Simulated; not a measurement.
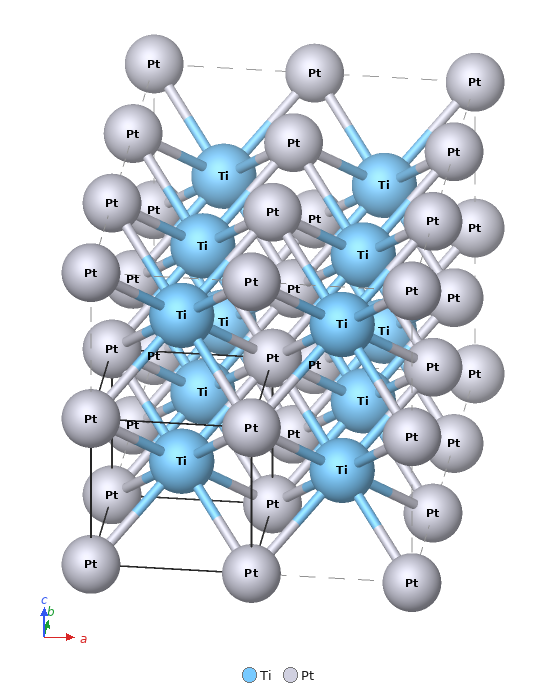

An orthographic ball-and-stick view of the structure, from a general direction. One conventional unit cell is drawn solid; the view covers 2×3×2 cells.

The stoichiometry is TiPt. It is primitive cubic, space group Pm-3m (No. 221). Among the common structure types it is caesium chloride (CsCl, B2) type. Atoms per cell: 2 (1 Ti, 1 Pt). Ti bonds to eight Pt in a cubic arrangement. Pt sits among eight Ti in a cubic arrangement. Some metal-metal contacts may not be counted. The bonds build a three-dimensional framework.

Provenance: a structure as deposited in the Crystallography Open Database, with elements exchanged, so it need not be a known form of the compound. The geometry was optimised with the program, DFT r2SCAN, scalar-relativistic, plane waves, PAW.

The r2SCAN cell relaxation behind this (2 atoms in its input) needed 35 s of wall time on one thread (processor not recorded). The program was a development build.
